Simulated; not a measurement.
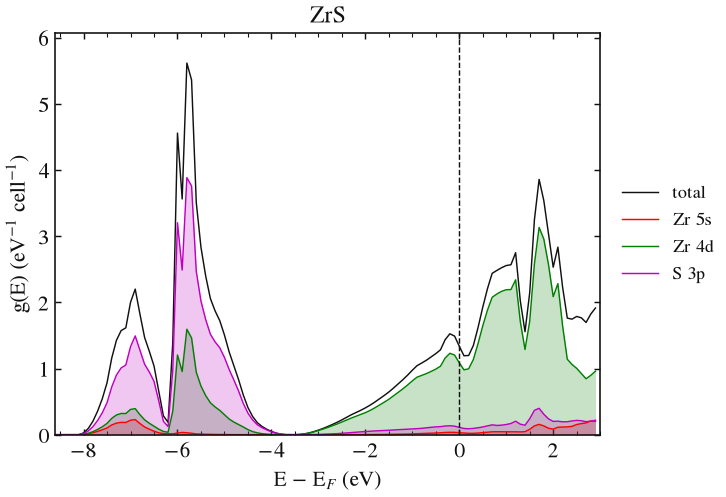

Density of states. Energies are counted from the Fermi level. The partial curves are projected on Löwdin-orthogonalised atomic shells.

System: ZrS, space group Fm-3m (No. 225), 2 atoms in the cell.

Method: DFT RPBE, scalar-relativistic, plane waves, PAW, no spin polarisation, 6×6×6 k mesh, Fermi-Dirac smearing of 0.052 eV.

Metal or insulator, and how many states lie at the Fermi level?

Answer. It is a metal. The density of states at the Fermi level is about 1.3 per eV and cell (mean within 0.25 eV), or 0.67 per atom.

What carries the states at the Fermi level?

Answer. By projected weight, the states within 0.3 eV of the Fermi level are Zr 4d (85 %).

The k mesh is coarse for this system.

Cost: the RPBE single point behind this (2 atoms in its input) needed 3.4 s (wall time) on one thread (processor not recorded). The program was a development build.
